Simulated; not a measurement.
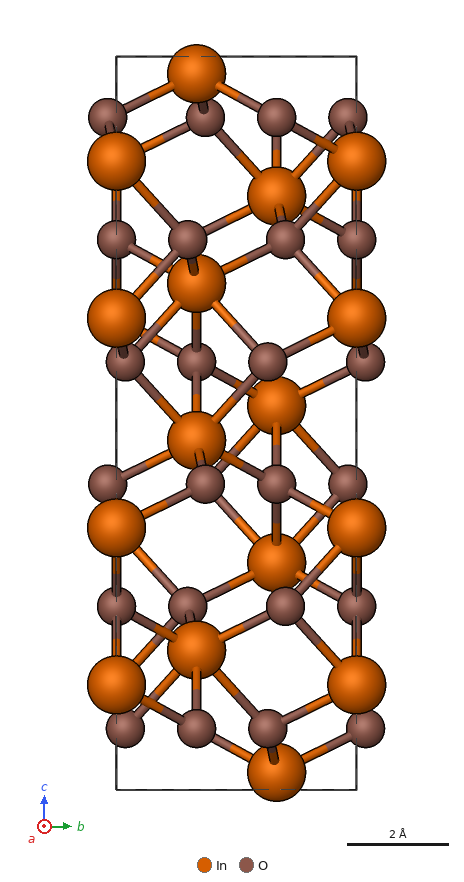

Ball-and-stick model, viewed along the a axis. One conventional unit cell is drawn solid; the view covers 2×1×1 cells.

The cell measures a = 5.508 Å, b = 5.508 Å, c = 14.563 Å, α = 90.00°, β = 90.00°, γ = 120.00°.

The composition is In2O3.

Lattice type?

Rhombohedral (trigonal R) lattice; the crystal system is trigonal.

What are the neighbours of In?

Six O in a distorted octahedral arrangement at about 2.1 to 2.3 Å. Some metal-metal contacts may not be counted.

What does the coordination shell of O look like?

Each O has four In at about 2.1 to 2.3 Å.

What extended units do the bonds make?

The bonds build a three-dimensional framework.

The model was built from a structure as deposited in the Crystallography Open Database. The geometry was optimised with DFT r2SCAN, scalar-relativistic, plane waves, PAW.

Timing: the r2SCAN cell relaxation behind this (10 atoms in its input) took 15 min of wall time on 2 threads of Arm Neoverse N1, with a peak memory of 1.2 GiB. The host was shared with other jobs. The program was a development build.
